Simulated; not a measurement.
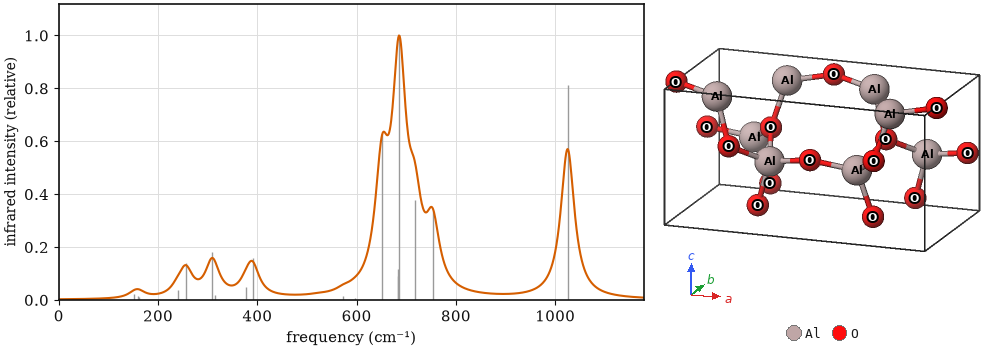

Figure. Infrared spectrum of the zone-centre phonons for Al₂O₃, space group Cmc2_1 (No. 36). Lines are broadened by Lorentzians of 34 cm⁻¹ full width; the spectrum is scaled to its strongest line. These are zero-field (TO) frequencies; inactive modes don't show. The conventional cell is drawn beside the plot.

The strongest infrared line is at 686.2 cm⁻¹, followed by 1025.0 (81 % of it), 651.1 (63 % of it) and 717.0 (38 % of it).

Computed with an electronic-structure code: perturbation theory at the zone centre of a relaxed insulator, optical modes (intensities summed over a level), dielectric tensors and Born charges, a negative frequency is imaginary, spin-unpolarised plane waves. Level: PBEsol.

- periodic directions: 3
- potentials: PAW
- wave cutoff: 420 eV
- k mesh: 6×6×6

Starting cell:
```
Al O
1.0
     4.85233   -2.76572    0.00000
     4.85233    2.76572    0.00000
     0.00000    0.00000    4.94112
Al O
4 6
Cartesian
  8.0758 -0.8870 4.6015
  1.6288 -0.8870 4.6015
  8.0758 0.8870 2.1309
  1.6288 0.8870 2.1309
  4.8523 -1.5567 2.4264
  7.5558 -0.6626 2.9008
  2.1488 -0.6626 2.9008
  7.5558 0.6626 0.4303
  2.1488 0.6626 0.4303
  4.8523 1.5567 4.8970
```

Timing: the PBEsol phonon run behind this took 4.1 min of wall time on 4 threads of Arm Neoverse V1, with a peak memory of 2.1 GiB. The command was `dft run input.yaml --threads 4 --pin off --max-ram 6451MiB --backend cpu --events-out ev --progress --plain --runs-dir out`. The host was shared, so the time is rough. The program was a development build.
